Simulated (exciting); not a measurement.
## Energy of GeAs along an even scaling of the cell

System: GeAs (I4mm, 2 atoms in the cell).
Method: Kohn-Sham DFT of a periodic cell, PBE, all-electron LAPW+lo, shipped species files, no spin polarisation (exciting sodium).

The 7 runs differ only in the geometry, by an even scaling of the cell at fixed fractional positions. The structure derives from a Materials Project entry.

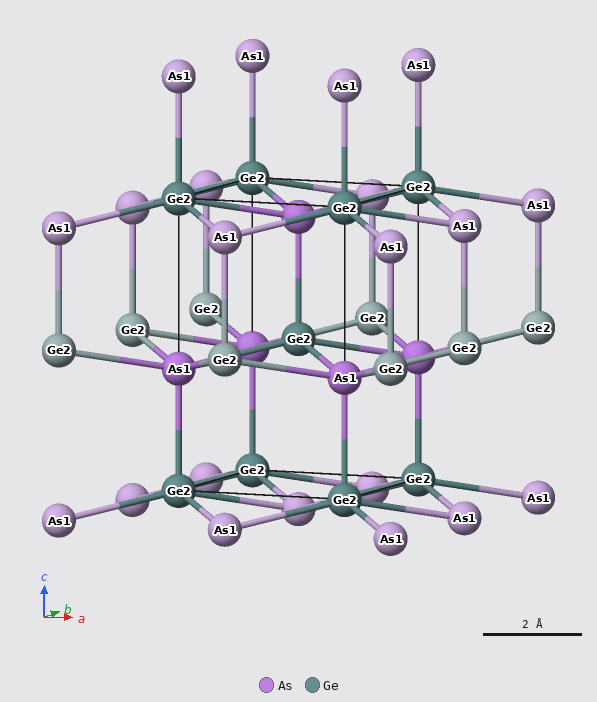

Figure 1. The structure of run 4 (ball-and-stick view of the cell 2 times as large as that of the calculation, set on its symmetry axes, seen slightly off an axis; neighbours outside the cell are drawn fainter; atoms are numbered from 1 in the order of the input).

### Input of run 4
```
<input>
  <title>GeAs</title>
  <structure speciespath="./" tshift="false">
    <crystal scale="1">
      <basevect>-3.527353335596 3.527353335596 5.724050351358</basevect>
      <basevect>3.527353335596 -3.527353335596 5.724050351358</basevect>
      <basevect>3.527353335596 3.527353335596 -5.724050351358</basevect>
    </crystal>
    <species speciesfile="As.xml" rmt="2">
      <atom coord="0.415946000000 0.415946000000 0.000000000000"/>
    </species>
    <species speciesfile="Ge.xml" rmt="2">
      <atom coord="0.998054000000 0.998054000000 0.000000000000"/>
    </species>
  </structure>
  <groundstate do="fromscratch" ngridk="10 10 10" rgkmax="7.5" gmaxvr="14" lmaxapw="10" lmaxmat="10" lmaxvr="8" xctype="GGA_PBE" stype="Fermi Dirac" swidth="0.00183747" nempty="10" ValenceRelativity="iora*" epsengy="1e-06" epspot="1e-06" maxscl="80" tforce="true" outputlevel="normal"/>
</input>
```

Command:
```bash
OMP_NUM_THREADS=1 exciting_smp
```

Run 6 has the same physical settings and fractional positions; its lattice vectors (Å) are:
```
  -1.891158    1.891158    3.068897
   1.891158   -1.891158    3.068897
   1.891158    1.891158   -3.068897
```

### Results, with one run withheld

```tsv
run	volume per atom (Å³)	free energy per atom, from the lowest run given (meV)
1	19.841	16.03
2	20.263	6.51
3	20.685	1.28
4	21.107	0.00
5	21.530	2.53
6	21.952	?
7	22.374	16.78
```

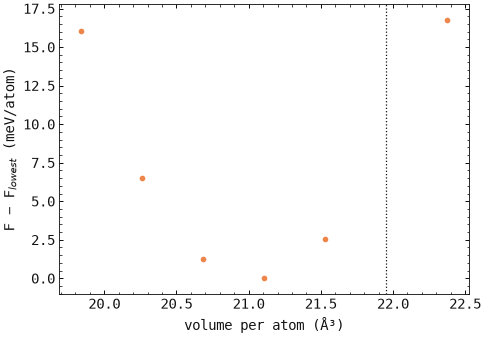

Figure 2. Free energy per atom of the runs given; the dotted line marks run 6.

What should run 6 give?

A cubic polynomial in V^(−2/3) (the Birch–Murnaghan form), fitted to the 6 runs given, misses them by at most 0.07 meV per atom. With x = V^(−2/3) − 0.13163 Å⁻², it reads F = 0.099564 + 456.71 x + 5.9441e+05 x² − 3.0385e+05 x³ (meV per atom). At run 6 it gives 8.15 meV per atom, and the run itself gives 8.35. The fit has its minimum at 21.032 Å³ per atom, where V d²F/dV² gives 69.4 GPa. Cell shape and fractional positions are held, so this is the stiffness under even scaling; the relaxed bulk modulus wasn't computed.

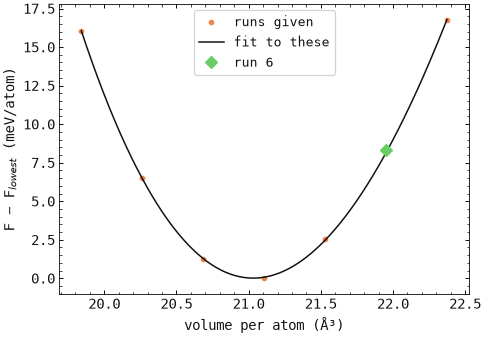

Figure 3. The fit and the withheld run.

### Some lines of the output (run 6)
```
[...]
 Total energy                               :     -4360.17846516
 DOS at Fermi energy (states/Ha/cell)       :        27.12787008
 Absolute change in total energy   (target) :  0.442782E-06  ( 0.100000E-05)
 Total energy                               :     -4360.17846651
 DOS at Fermi energy (states/Ha/cell)       :        27.12787488
 Absolute change in total energy   (target) :  0.135237E-05  ( 0.100000E-05)
 Total energy                               :     -4360.17846627
 DOS at Fermi energy (states/Ha/cell)       :        27.12787491
 Absolute change in total energy   (target) :  0.241312E-06  ( 0.100000E-05)
 Total energy                               :     -4360.17846623
 DOS at Fermi energy (states/Ha/cell)       :        27.12787492
 Absolute change in total energy   (target) :  0.368545E-07  ( 0.100000E-05)
 Total energy                               :     -4360.17846542
 DOS at Fermi energy (states/Ha/cell)       :        27.12787000
```

Wall time of the runs with 2 atoms in the input: PBE equation of state (6 runs), 2.9 to 4.1 min each; PBE single point, 3.6 min. They ran on one thread of AMD EPYC 7R13 (Zen 3). This isn't a like-for-like benchmark. The hosts were shared with other jobs.
